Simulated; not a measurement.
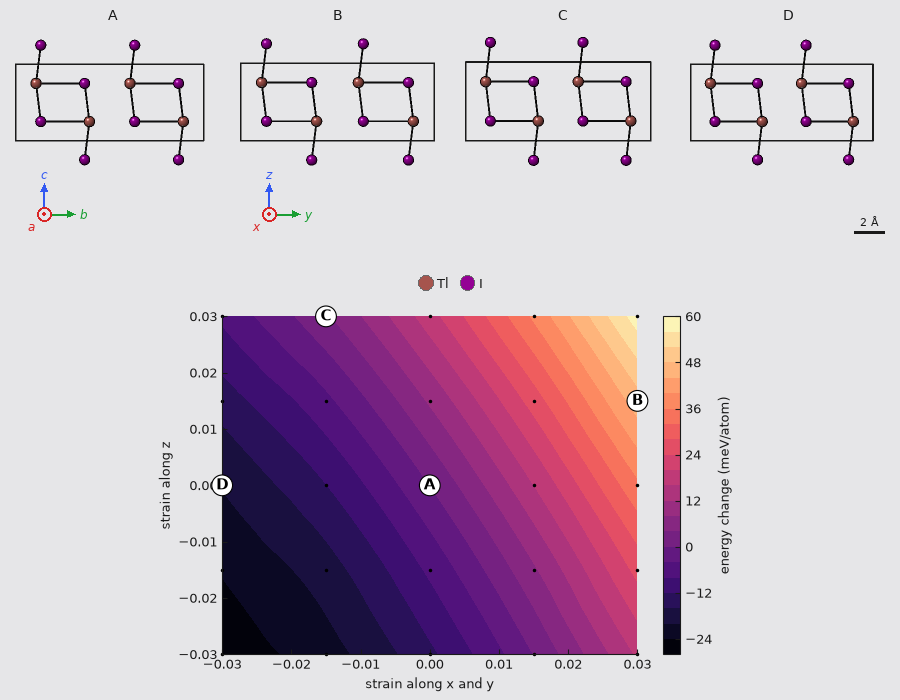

A scan of a crystal of TlI (Cmcm): the cell is strained equally along x and y and separately along z, with the atoms kept at their fractional coordinates. x, y and z are the Cartesian axes of the input. The map is interpolated between the computed points (dots). The lettered frames are marked on it. A ball-and-stick model of the conventional cell (2 times the calculation's cell), repeated 1 × 1 × 1 with one cell outlined, seen along the a axis. Lengths and directions refer to the drawn axes.

These are results of DFT LDA, scalar-relativistic, plane waves, PAW, not measurements. Set-up: plane-wave cutoff 420 eV; k-point mesh 6 × 6 × 6; occupations gaussian; smearing width 0.05 eV; no spin polarisation. Energies (free energies at the smearing named) are counted from the cell as listed in its source, which wasn't relaxed.

Describe the energy landscape.

In pairs of (strain along x and y; strain along z): the lowest computed point lies at (−0.030, −0.030) (−25.8 meV/atom), the highest at (0.030, 0.030) (58.0 meV/atom). It lies on the edge of the grid, so the true minimum may be outside the range scanned. The pressure runs from −3.0 GPa at (0.030, 0.030) to −0.2 GPa at (−0.030, −0.030). The frames lie at A (0.000, 0.000): 0.0 meV/atom, B (0.030, 0.015): 46.1 meV/atom, C (−0.015, 0.030): 3.4 meV/atom, D (−0.030, 0.000): −19.7 meV/atom.

Limits of the set-up: layers or molecules are held without a dispersion correction, so any spacing between them is unreliable.

Time and hardware: 24 of the runs behind this (LDA single point; inputs of 4 atoms) needed 14 to 21 s of wall time each (median 15 s), on one thread of Arm Neoverse V1. Launch command: `dft run input.yaml --threads 1 --pin off --max-ram 2560MiB --backend cpu --events-out ev --progress --plain --runs-dir out`. The hosts were shared, and the program was a development build.
